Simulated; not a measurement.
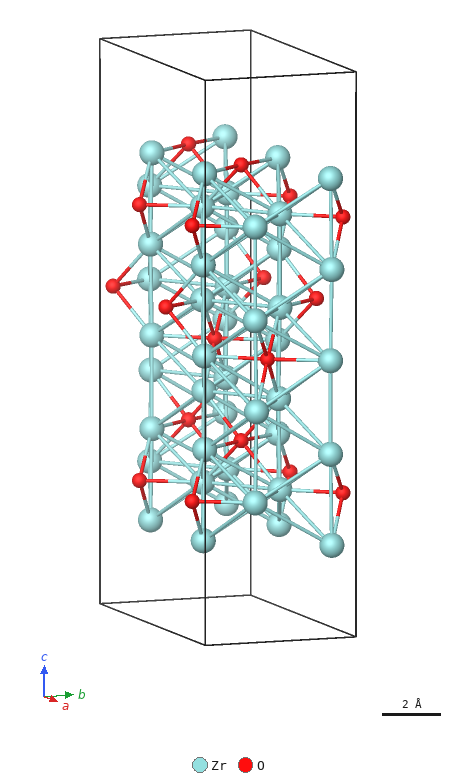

Figure 1. The structure as given in the input (ball-and-stick view of the 2 × 1 repeat of the cell, with the vacuum cut short, seen slightly off an axis). An atom can appear more than once, as a periodic image.

Geometry relaxation of Zr3O (part 1 of 3)

- system: Zr3O (slab, 24 atoms in the cell)
- method: DFT PBE, scalar-relativistic, plane waves, PAW, no spin polarisation

The structure derives from an entry of the Crystallography Open Database. It belongs to a series of runs on one base structure; here: (1 0 0) slab, atoms relaxed.

Log:
```
Engine: dft, x86_64-unknown-linux-gnu
Pseudopotentials: kind: paw
Pseudopotential: Zr, paw, valence charge 12, recommended cutoff 420 eV (normal), Zr.paw
Pseudopotential: O, paw, valence charge 6, recommended cutoff 420 eV (normal), O.paw
Functional definition: PBE
  parameter kappa = 0.804
  parameter beta = 0.06672455060314922
  exchange = pbe_x(kappa = kappa, mu = beta*pi^2/3)
  correlation = pbe_c(beta = beta)
Crystal: 24 atoms, lattice volume = 826.553 Å³
Basis set: ecut = 420 eV, 16191 PW (Γ), exchange–correlation on 72×80×384 points (8 copies of the dense FFT grid, shifted against one another)
Bands: 152, of which v1, the nominal top of the filled ones, is band 126 counted from 1 (125 counted from 0)
Symmetry: 2 space group operations
Space group: P2 (ITA 3), of the structure as read, at distance tolerance 9.4e-5 Å
k-points: 22 of 42
Non-local potential: Zr, projectors of the file, l = 0: 3, l = 1: 2, l = 2: 2, l = 3: 2
Non-local potential: O, projectors of the file, l = 0: 2, l = 1: 2, l = 2: 1
PAW form: soft (Blöchl's): semilocal exchange-correlation on the pseudo side does not see the compensation charge
PAW one-centre angular grid: Zr, 590 points (default); XC on 64 Gauss nodes
PAW one-centre angular grid: O, 110 points (default); XC on 64 Gauss nodes
Initial density: superposition of atomic densities (neutral atoms: chi_scale 0, normalization atom), corrected by the library's trained network
Initial wavefunctions: pseudopotential atomic-orbital guess
Functional: x = pbe(κ = 0.804, μ = 0.2195149727645171), c = pbe(β = 0.06672455060314922)
SCF iter   1: F=—  HF=-78725.149913 eV  |F-HF|=—  |Δ(HF+E_count)|=         —  Δρ=7.94e-3  dr2=1.17e1  ethr=1.77e-3  p=0.053 e·Å  D=1.16e-2 V/Å  ΔV_dip=-0.33 eV  dr2_dipole=1.05e1  V_vac-E_F(+/−)=3.25/3.57 eV  ⟨swp⟩=8.2  Hψ=15129  notcnv=0
efield: sawtooth ramp at fractional position 0.9800 (placed from the atoms, in the widest stretch of the axis that holds none; the zero of the levels goes with the place), width 0.0400; the density the first Hamiltonian is built on has a dipole p = 0.053 e·Å; the dipole correction subtracts the counter field D = 1.16e-2 V/Å, which shifts the + side's vacuum level by -0.33 eV against the − side's; the planar-averaged density in the ramp window peaks in size at 1.0e-4 e/Å³
preconditioner: auto → LDOS  [metal: Δε(μ)=0.003 eV  Ē_g=4.504 eV  σ=0.100 eV  W_gap=0.02  n_scr=144 (ndim 8)  ℏωp=12.7 eV  f_vac=0.415  D(μ)=19.73/eV (n_scr^D=122)  β→1.0]
SCF iter   2: F=—  HF=-78725.077554 eV  |F-HF|=—  |Δ(HF+E_count)|=   7.24e-2  Δρ=7.99e-3  dr2=3.50e0  ethr=1.77e-3  p=-0.061 e·Å  D=-1.34e-2 V/Å  ΔV_dip=0.37 eV  dr2_dipole=2.83e0  V_vac-E_F(+/−)=3.20/2.82 eV  ⟨swp⟩=2.0  Hψ=5134  notcnv=0  defer=298
SCF iter   3: F=—  HF=-78724.968140 eV  |F-HF|=—  |Δ(HF+E_count)|=   1.09e-1  Δρ=1.72e-3  dr2=1.49e-1  ethr=1.39e-3  p=-0.007 e·Å  D=-1.49e-3 V/Å  ΔV_dip=0.04 eV  dr2_dipole=1.28e-1  V_vac-E_F(+/−)=3.16/3.12 eV  ⟨swp⟩=2.0  Hψ=4238  notcnv=0  defer=324
SCF iter   4: F=—  HF=-78724.963993 eV  |F-HF|=—  |Δ(HF+E_count)|=   4.15e-3  Δρ=3.18e-4  dr2=1.76e-3  ethr=5.91e-5  p=-0.018 e·Å  D=-4.00e-3 V/Å  ΔV_dip=0.11 eV  dr2_dipole=5.69e-4  V_vac-E_F(+/−)=3.14/3.03 eV  ⟨swp⟩=2.0  Hψ=4183  notcnv=0  defer=213
SCF iter   5: F=—  HF=-78724.964560 eV  |F-HF|=—  |Δ(HF+E_count)|=   5.67e-4  Δρ=2.05e-4  dr2=1.06e-3  ethr=6.99e-7  p=-0.023 e·Å  D=-4.98e-3 V/Å  ΔV_dip=0.14 eV  dr2_dipole=5.71e-4  V_vac-E_F(+/−)=3.13/2.99 eV  ⟨swp⟩=2.9  Hψ=5772  notcnv=0  defer=213
SCF iter   6: F=—  HF=-78724.964557 eV  |F-HF|=—  |Δ(HF+E_count)|=   2.60e-6  Δρ=9.97e-5  dr2=2.43e-4  ethr=4.19e-7  p=-0.024 e·Å  D=-5.18e-3 V/Å  ΔV_dip=0.15 eV  dr2_dipole=1.10e-4  V_vac-E_F(+/−)=3.12/2.98 eV  ⟨swp⟩=2.0  Hψ=3997  notcnv=0  defer=213
SCF iter   7: F=-78724.964552 eV  HF=-78724.964555 eV  |F-HF|=2.39e-6  |Δ(HF+E_count)|=   2.56e-6  Δρ=2.88e-5  dr2=8.66e-6  ethr=3.97e-9  p=-0.024 e·Å  D=-5.28e-3 V/Å  ΔV_dip=0.15 eV  dr2_dipole=3.86e-7  V_vac-E_F(+/−)=3.12/2.97 eV  ⟨swp⟩=26.4  Hψ=34910  notcnv=0
SCF 1 converged in 7 iterations: F = -78724.964552 eV  dr2 = 8.66e-6
  greatest PAW one-centre occupation: 0.996 electrons in one spin orbital (limit 2), on the Zr atom at site 1 (counted from 0), in its partial waves of l = 0
relax step   1: F+E_penalty+E_count = -78724.96455230 eV  Δ(F+E_penalty+E_count) = +0.000e0 eV  max|allowed force component| = 1.353e0 eV/Å  Δτ_max = 0.0000 Å  (7 SCF iters, dr2 threshold 1.00e-5 eV, accepted)
Initial density: handed on by an earlier stage of this run
Initial wavefunctions: those handed on with the density
iter 1 solved again at ethr=1.85e-3 eV; its pass at ethr=3.10e-3 eV (dr2=4.67e0 eV) is discarded
SCF iter   1: F=—  HF=-78725.935754 eV  |F-HF|=—  |Δ(HF+E_count)|=         —  Δρ=9.47e-3  dr2=4.73e0  ethr=1.85e-3  p=-0.024 e·Å  D=-5.28e-3 V/Å  ΔV_dip=0.15 eV  dr2_dipole=8.94e-1  V_vac-E_F(+/−)=3.17/3.03 eV  ⟨swp⟩=1.0  Hψ=11230  notcnv=0  defer=28
efield: sawtooth ramp at fractional position 0.9800 (handed on by an earlier solve), width 0.0400; the density the first Hamiltonian is built on has a dipole p = -0.024 e·Å; the dipole correction subtracts the counter field D = -5.28e-3 V/Å, which shifts the + side's vacuum level by +0.15 eV against the − side's; the planar-averaged density in the ramp window peaks in size at 2.2e-6 e/Å³
preconditioner: auto → LDOS  [metal: Δε(μ)=0.007 eV  Ē_g=4.539 eV  σ=0.100 eV  W_gap=0.04  n_scr=144 (ndim 8)  ℏωp=12.7 eV  f_vac=0.424  D(μ)=21.86/eV (n_scr^D=138)  β→1.0]
SCF iter   2: F=—  HF=-78725.646715 eV  |F-HF|=—  |Δ(HF+E_count)|=   2.89e-1  Δρ=3.74e-3  dr2=2.90e-1  ethr=1.85e-3  p=-0.026 e·Å  D=-5.61e-3 V/Å  ΔV_dip=0.16 eV  dr2_dipole=6.11e-3  V_vac-E_F(+/−)=3.08/2.93 eV  ⟨swp⟩=2.0  Hψ=3963  notcnv=0  defer=28
SCF iter   3: F=—  HF=-78725.627570 eV  |F-HF|=—  |Δ(HF+E_count)|=   1.91e-2  Δρ=1.51e-3  dr2=6.48e-2  ethr=1.15e-4  p=-0.022 e·Å  D=-4.90e-3 V/Å  ΔV_dip=0.14 eV  dr2_dipole=1.01e-2  V_vac-E_F(+/−)=3.18/3.04 eV  ⟨swp⟩=3.0  Hψ=7139  notcnv=0  defer=321
SCF iter   4: F=—  HF=-78725.619980 eV  |F-HF|=—  |Δ(HF+E_count)|=   7.59e-3  Δρ=4.92e-4  dr2=6.53e-3  ethr=2.57e-5  p=-0.020 e·Å  D=-4.47e-3 V/Å  ΔV_dip=0.13 eV  dr2_dipole=2.02e-3  V_vac-E_F(+/−)=3.18/3.06 eV  ⟨swp⟩=2.4  Hψ=5266  notcnv=0  defer=321
SCF iter   5: F=—  HF=-78725.619692 eV  |F-HF|=—  |Δ(HF+E_count)|=   2.87e-4  Δρ=1.43e-4  dr2=2.74e-4  ethr=2.59e-6  p=-0.019 e·Å  D=-4.24e-3 V/Å  ΔV_dip=0.12 eV  dr2_dipole=3.14e-5  V_vac-E_F(+/−)=3.19/3.07 eV  ⟨swp⟩=2.0  Hψ=4084  notcnv=0  defer=321
SCF iter   6: F=-78725.619699 eV  HF=-78725.619726 eV  |F-HF|=2.77e-5  |Δ(HF+E_count)|=   3.40e-5  Δρ=7.09e-5  dr2=5.73e-5  ethr=3.97e-8  p=-0.019 e·Å  D=-4.09e-3 V/Å  ΔV_dip=0.11 eV  dr2_dipole=2.14e-7  V_vac-E_F(+/−)=3.19/3.07 eV  ⟨swp⟩=26.6  Hψ=37351  notcnv=0
SCF 2 converged in 6 iterations: F = -78725.619699 eV  dr2 = 5.73e-5
relax step   2: F+E_penalty+E_count = -78725.61969868 eV  Δ(F+E_penalty+E_count) = -6.551e-1 eV  max|allowed force component| = 6.167e-1 eV/Å  Δτ_max = 0.1948 Å  (6 SCF iters, dr2 threshold 1.00e-4 eV, accepted)
SCF iter   1: F=—  HF=-78726.045198 eV  |F-HF|=—  |Δ(HF+E_count)|=         —  Δρ=9.61e-3  dr2=1.19e1  ethr=3.10e-3  p=-0.019 e·Å  D=-4.09e-3 V/Å  ΔV_dip=0.11 eV  dr2_dipole=6.43e-2  V_vac-E_F(+/−)=3.14/3.03 eV  ⟨swp⟩=3.9  Hψ=7584  notcnv=0  defer=35
efield: sawtooth ramp at fractional position 0.9800 (handed on by an earlier solve), width 0.0400; the density the first Hamiltonian is built on has a dipole p = -0.019 e·Å; the dipole correction subtracts the counter field D = -4.09e-3 V/Å, which shifts the + side's vacuum level by +0.11 eV against the − side's; the planar-averaged density in the ramp window peaks in size at 2.0e-6 e/Å³
preconditioner: auto → LDOS  [metal: Δε(μ)=0.004 eV  Ē_g=4.533 eV  σ=0.100 eV  W_gap=0.02  n_scr=144 (ndim 8)  ℏωp=12.7 eV  f_vac=0.425  D(μ)=19.96/eV (n_scr^D=122)  β→1.0]
SCF iter   2: F=—  HF=-78725.674506 eV  |F-HF|=—  |Δ(HF+E_count)|=   3.71e-1  Δρ=3.76e-3  dr2=3.32e-1  ethr=3.10e-3  p=-0.012 e·Å  D=-2.62e-3 V/Å  ΔV_dip=0.07 eV  dr2_dipole=3.00e-2  V_vac-E_F(+/−)=3.02/2.95 eV  ⟨swp⟩=1.1  Hψ=3856  notcnv=0  defer=108
SCF iter   3: F=—  HF=-78725.656888 eV  |F-HF|=—  |Δ(HF+E_count)|=   1.76e-2  Δρ=1.48e-3  dr2=8.23e-2  ethr=1.32e-4  p=-0.014 e·Å  D=-3.01e-3 V/Å  ΔV_dip=0.08 eV  dr2_dipole=7.97e-4  V_vac-E_F(+/−)=3.12/3.04 eV  ⟨swp⟩=2.5  Hψ=5630  notcnv=0  defer=311
SCF iter   4: F=—  HF=-78725.651667 eV  |F-HF|=—  |Δ(HF+E_count)|=   5.22e-3  Δρ=5.06e-4  dr2=5.05e-3  ethr=3.27e-5  p=-0.015 e·Å  D=-3.32e-3 V/Å  ΔV_dip=0.09 eV  dr2_dipole=9.90e-5  V_vac-E_F(+/−)=3.15/3.05 eV  ⟨swp⟩=2.0  Hψ=4059  notcnv=0  defer=311
SCF iter   5: F=—  HF=-78725.651438 eV  |F-HF|=—  |Δ(HF+E_count)|=   2.29e-4  Δρ=2.62e-4  dr2=9.53e-4  ethr=2.00e-6  p=-0.017 e·Å  D=-3.83e-3 V/Å  ΔV_dip=0.11 eV  dr2_dipole=7.21e-5  V_vac-E_F(+/−)=3.17/3.06 eV  ⟨swp⟩=2.0  Hψ=4580  notcnv=0  defer=308
SCF iter   6: F=—  HF=-78725.651382 eV  |F-HF|=—  |Δ(HF+E_count)|=   5.56e-5  Δρ=1.09e-4  dr2=1.82e-4  ethr=3.78e-7  p=-0.019 e·Å  D=-4.22e-3 V/Å  ΔV_dip=0.12 eV  dr2_dipole=1.16e-5  V_vac-E_F(+/−)=3.19/3.07 eV  ⟨swp⟩=2.3  Hψ=4308  notcnv=0  defer=308
SCF iter   7: F=-78725.651361 eV  HF=-78725.651367 eV  |F-HF|=6.80e-6  |Δ(HF+E_count)|=   1.47e-5  Δρ=3.18e-5  dr2=2.04e-5  ethr=9.43e-9  p=-0.021 e·Å  D=-4.51e-3 V/Å  ΔV_dip=0.13 eV  dr2_dipole=1.68e-7  V_vac-E_F(+/−)=3.20/3.07 eV  ⟨swp⟩=25.8  Hψ=36775  notcnv=0
SCF 3 converged in 7 iterations: F = -78725.651361 eV  dr2 = 2.04e-5
relax step   3: F+E_penalty+E_count = -78725.65136065 eV  Δ(F+E_penalty+E_count) = -3.166e-2 eV  max|allowed force component| = 5.163e-1 eV/Å  Δτ_max = 0.2000 Å  (7 SCF iters, dr2 threshold 2.38e-5 eV, accepted)
iter 1 solved again at ethr=1.46e-3 eV; its pass at ethr=3.10e-3 eV (dr2=3.68e0 eV) is discarded
SCF iter   1: F=—  HF=-78725.868462 eV  |F-HF|=—  |Δ(HF+E_count)|=         —  Δρ=5.18e-3  dr2=3.85e0  ethr=1.46e-3  p=-0.021 e·Å  D=-4.51e-3 V/Å  ΔV_dip=0.13 eV  dr2_dipole=1.87e-1  V_vac-E_F(+/−)=3.22/3.10 eV  ⟨swp⟩=1.1  Hψ=9427  notcnv=0  defer=323
efield: sawtooth ramp at fractional position 0.9800 (handed on by an earlier solve), width 0.0400; the density the first Hamiltonian is built on has a dipole p = -0.021 e·Å; the dipole correction subtracts the counter field D = -4.51e-3 V/Å, which shifts the + side's vacuum level by +0.13 eV against the − side's; the planar-averaged density in the ramp window peaks in size at 2.6e-6 e/Å³
preconditioner: auto → LDOS  [metal: Δε(μ)=0.008 eV  Ē_g=4.519 eV  σ=0.100 eV  W_gap=0.05  n_scr=144 (ndim 8)  ℏωp=12.7 eV  f_vac=0.421  D(μ)=24.00/eV (n_scr^D=158)  β→1.0]
SCF iter   2: F=—  HF=-78725.763748 eV  |F-HF|=—  |Δ(HF+E_count)|=   1.05e-1  Δρ=1.84e-3  dr2=6.10e-2  ethr=1.46e-3  p=-0.022 e·Å  D=-4.88e-3 V/Å  ΔV_dip=0.14 eV  dr2_dipole=6.14e-5  V_vac-E_F(+/−)=3.26/3.12 eV  ⟨swp⟩=1.5  Hψ=3031  notcnv=0  defer=323
SCF iter   3: F=—  HF=-78725.762781 eV  |F-HF|=—  |Δ(HF+E_count)|=   9.67e-4  Δρ=1.05e-3  dr2=2.65e-2  ethr=2.42e-5  p=-0.021 e·Å  D=-4.68e-3 V/Å  ΔV_dip=0.13 eV  dr2_dipole=1.18e-3  V_vac-E_F(+/−)=3.22/3.09 eV  ⟨swp⟩=2.7  Hψ=5629  notcnv=0  defer=323
SCF iter   4: F=—  HF=-78725.759995 eV  |F-HF|=—  |Δ(HF+E_count)|=   2.79e-3  Δρ=3.36e-4  dr2=1.73e-3  ethr=1.05e-5  p=-0.022 e·Å  D=-4.93e-3 V/Å  ΔV_dip=0.14 eV  dr2_dipole=1.11e-4  V_vac-E_F(+/−)=3.22/3.08 eV  ⟨swp⟩=2.2  Hψ=4798  notcnv=0  defer=313
SCF iter   5: F=—  HF=-78725.759895 eV  |F-HF|=—  |Δ(HF+E_count)|=   9.98e-5  Δρ=1.60e-4  dr2=3.06e-4  ethr=6.85e-7  p=-0.022 e·Å  D=-4.79e-3 V/Å  ΔV_dip=0.13 eV  dr2_dipole=3.94e-5  V_vac-E_F(+/−)=3.21/3.08 eV  ⟨swp⟩=2.0  Hψ=4674  notcnv=0  defer=308
SCF iter   6: F=-78725.759853 eV  HF=-78725.759879 eV  |F-HF|=2.57e-5  |Δ(HF+E_count)|=   1.56e-5  Δρ=4.56e-5  dr2=3.64e-5  ethr=2.20e-8  p=-0.021 e·Å  D=-4.70e-3 V/Å  ΔV_dip=0.13 eV  dr2_dipole=4.08e-6  V_vac-E_F(+/−)=3.21/3.07 eV  ⟨swp⟩=24.3  Hψ=36968  notcnv=0
SCF 4 converged in 6 iterations: F = -78725.759853 eV  dr2 = 3.64e-5
relax step   4: F+E_penalty+E_count = -78725.75985338 eV  Δ(F+E_penalty+E_count) = -1.085e-1 eV  max|allowed force component| = 1.229e-1 eV/Å  Δτ_max = 0.0940 Å  (6 SCF iters, dr2 threshold 5.53e-5 eV, accepted)
SCF iter   1: F=—  HF=-78725.768542 eV  |F-HF|=—  |Δ(HF+E_count)|=         —  Δρ=8.97e-4  dr2=2.65e-2  ethr=6.25e-4  p=-0.021 e·Å  D=-4.69e-3 V/Å  ΔV_dip=0.13 eV  dr2_dipole=1.11e-2  V_vac-E_F(+/−)=3.21/3.07 eV  ⟨swp⟩=2.0  Hψ=4963  notcnv=0  defer=316
efield: sawtooth ramp at fractional position 0.9800 (handed on by an earlier solve), width 0.0400; the density the first Hamiltonian is built on has a dipole p = -0.021 e·Å; the dipole correction subtracts the counter field D = -4.69e-3 V/Å, which shifts the + side's vacuum level by +0.13 eV against the − side's; the planar-averaged density in the ramp window peaks in size at 2.4e-6 e/Å³
preconditioner: auto → LDOS  [metal: Δε(μ)=0.005 eV  Ē_g=4.519 eV  σ=0.100 eV  W_gap=0.03  n_scr=144 (ndim 8)  ℏωp=12.7 eV  f_vac=0.422  D(μ)=22.73/eV (n_scr^D=140)  β→1.0]
SCF iter   2: F=—  HF=-78725.766507 eV  |F-HF|=—  |Δ(HF+E_count)|=   2.03e-3  Δρ=4.81e-4  dr2=2.45e-3  ethr=1.05e-5  p=-0.021 e·Å  D=-4.54e-3 V/Å  ΔV_dip=0.13 eV  dr2_dipole=3.79e-5  V_vac-E_F(+/−)=3.20/3.08 eV  ⟨swp⟩=2.0  Hψ=4954  notcnv=0  defer=316
SCF iter   3: F=—  HF=-78725.766266 eV  |F-HF|=—  |Δ(HF+E_count)|=   2.41e-4  Δρ=2.28e-4  dr2=5.41e-4  ethr=9.70e-7  p=-0.020 e·Å  D=-4.30e-3 V/Å  ΔV_dip=0.12 eV  dr2_dipole=1.15e-5  V_vac-E_F(+/−)=3.20/3.08 eV  ⟨swp⟩=2.4  Hψ=5436  notcnv=0  defer=316
SCF iter   4: F=—  HF=-78725.766264 eV  |F-HF|=—  |Δ(HF+E_count)|=   2.00e-6  Δρ=4.66e-5  dr2=2.31e-5  ethr=2.15e-7  p=-0.020 e·Å  D=-4.28e-3 V/Å  ΔV_dip=0.12 eV  dr2_dipole=3.60e-6  V_vac-E_F(+/−)=3.20/3.08 eV  ⟨swp⟩=2.3  Hψ=4307  notcnv=0  defer=316
SCF iter   5: F=—  HF=-78725.766265 eV  |F-HF|=—  |Δ(HF+E_count)|=   4.46e-7  Δρ=1.82e-5  dr2=4.25e-6  ethr=9.15e-9  p=-0.019 e·Å  D=-4.24e-3 V/Å  ΔV_dip=0.12 eV  dr2_dipole=2.27e-7  V_vac-E_F(+/−)=3.20/3.08 eV  ⟨swp⟩=3.0  Hψ=4709  notcnv=0  defer=316
SCF iter   6: F=-78725.766266 eV  HF=-78725.766266 eV  |F-HF|=2.29e-7  |Δ(HF+E_count)|=   1.42e-6  Δρ=5.84e-6  dr2=6.20e-7  ethr=3.75e-10  p=-0.019 e·Å  D=-4.22e-3 V/Å  ΔV_dip=0.12 eV  dr2_dipole=1.02e-8  V_vac-E_F(+/−)=3.20/3.08 eV  ⟨swp⟩=21.6  Hψ=31625  notcnv=0
SCF 5 converged in 6 iterations: F = -78725.766266 eV  dr2 = 6.20e-7
relax step   5: F+E_penalty+E_count = -78725.76626588 eV  Δ(F+E_penalty+E_count) = -6.412e-3 eV  max|allowed force component| = 4.017e-2 eV/Å  Δτ_max = 0.0213 Å  (6 SCF iters, dr2 threshold 9.44e-7 eV, accepted)
SCF iter   1: F=—  HF=-78725.767198 eV  |F-HF|=—  |Δ(HF+E_count)|=         —  Δρ=3.22e-4  dr2=2.91e-3  ethr=1.54e-5  p=-0.019 e·Å  D=-4.22e-3 V/Å  ΔV_dip=0.12 eV  dr2_dipole=1.10e-3  V_vac-E_F(+/−)=3.20/3.08 eV  ⟨swp⟩=2.0  Hψ=5133  notcnv=0  defer=3
efield: sawtooth ramp at fractional position 0.9800 (handed on by an earlier solve), width 0.0400; the density the first Hamiltonian is built on has a dipole p = -0.019 e·Å; the dipole correction subtracts the counter field D = -4.22e-3 V/Å, which shifts the + side's vacuum level by +0.12 eV against the − side's; the planar-averaged density in the ramp window peaks in size at 2.5e-6 e/Å³
preconditioner: auto → LDOS  [metal: Δε(μ)=0.006 eV  Ē_g=4.519 eV  σ=0.100 eV  W_gap=0.03  n_scr=144 (ndim 8)  ℏωp=12.7 eV  f_vac=0.422  D(μ)=22.72/eV (n_scr^D=140)  β→1.0]
SCF iter   2: F=—  HF=-78725.766956 eV  |F-HF|=—  |Δ(HF+E_count)|=   2.42e-4  Δρ=1.50e-4  dr2=3.00e-4  ethr=1.15e-6  p=-0.019 e·Å  D=-4.26e-3 V/Å  ΔV_dip=0.12 eV  dr2_dipole=5.10e-6  V_vac-E_F(+/−)=3.20/3.08 eV  ⟨swp⟩=2.0  Hψ=4930  notcnv=0  defer=3
SCF iter   3: F=—  HF=-78725.766928 eV  |F-HF|=—  |Δ(HF+E_count)|=   2.77e-5  Δρ=5.19e-5  dr2=4.51e-5  ethr=1.19e-7  p=-0.020 e·Å  D=-4.28e-3 V/Å  ΔV_dip=0.12 eV  dr2_dipole=5.97e-8  V_vac-E_F(+/−)=3.20/3.08 eV  ⟨swp⟩=2.4  Hψ=5435  notcnv=0  defer=3
SCF iter   4: F=—  HF=-78725.767019 eV  |F-HF|=—  |Δ(HF+E_count)|=   9.08e-5  Δρ=1.45e-5  dr2=2.13e-6  ethr=1.79e-8  p=-0.020 e·Å  D=-4.29e-3 V/Å  ΔV_dip=0.12 eV  dr2_dipole=1.42e-7  V_vac-E_F(+/−)=3.20/3.08 eV  ⟨swp⟩=2.6  Hψ=5530  notcnv=0  defer=3
SCF iter   5: F=—  HF=-78725.767019 eV  |F-HF|=—  |Δ(HF+E_count)|=   7.49e-9  Δρ=6.09e-6  dr2=3.91e-7  ethr=8.44e-10  p=-0.020 e·Å  D=-4.31e-3 V/Å  ΔV_dip=0.12 eV  dr2_dipole=8.57e-9  V_vac-E_F(+/−)=3.20/3.08 eV  ⟨swp⟩=3.0  Hψ=4630  notcnv=0  defer=3
SCF iter   6: F=-78725.767019 eV  HF=-78725.767019 eV  |F-HF|=2.79e-8  |Δ(HF+E_count)|=   5.30e-8  Δρ=2.17e-6  dr2=6.50e-8  ethr=3.97e-11  p=-0.020 e·Å  D=-4.32e-3 V/Å  ΔV_dip=0.12 eV  dr2_dipole=9.23e-10  V_vac-E_F(+/−)=3.20/3.08 eV  ⟨swp⟩=18.3  Hψ=28044  notcnv=0
SCF 6 converged in 6 iterations: F = -78725.767019 eV  dr2 = 6.50e-8
relax step   6: F+E_penalty+E_count = -78725.76701928 eV  Δ(F+E_penalty+E_count) = -7.534e-4 eV  max|allowed force component| = 1.104e-2 eV/Å  Δτ_max = 0.0060 Å  (6 SCF iters, accepted)
```

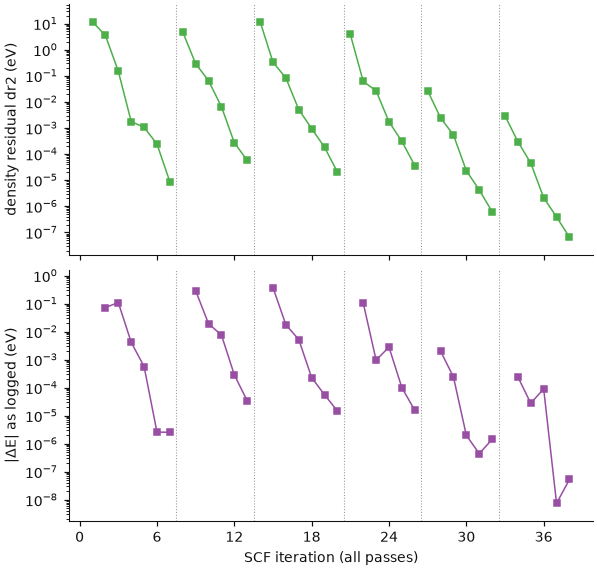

Figure 2. Convergence of the self-consistent field: density residual dr2 and size of the energy change against the SCF iteration. The dotted lines part the SCF passes of the relaxation: geometry steps, rejected trials and re-solves on a re-selected basis. The 6 passes take 6 to 7 iterations each, 38 in all.

The PBE relaxation behind this (24 atoms in its input) needed 10 min on 2 threads of Intel Xeon 6975P-C (Granite Rapids), with a peak memory of 2.9 GiB. Command: `dft run input.yaml --threads 2 --pin off --max-ram 5120MiB --backend cpu --events-out ev --progress --plain --runs-dir out`. The host was shared, so the time is rough. The program was a development build.
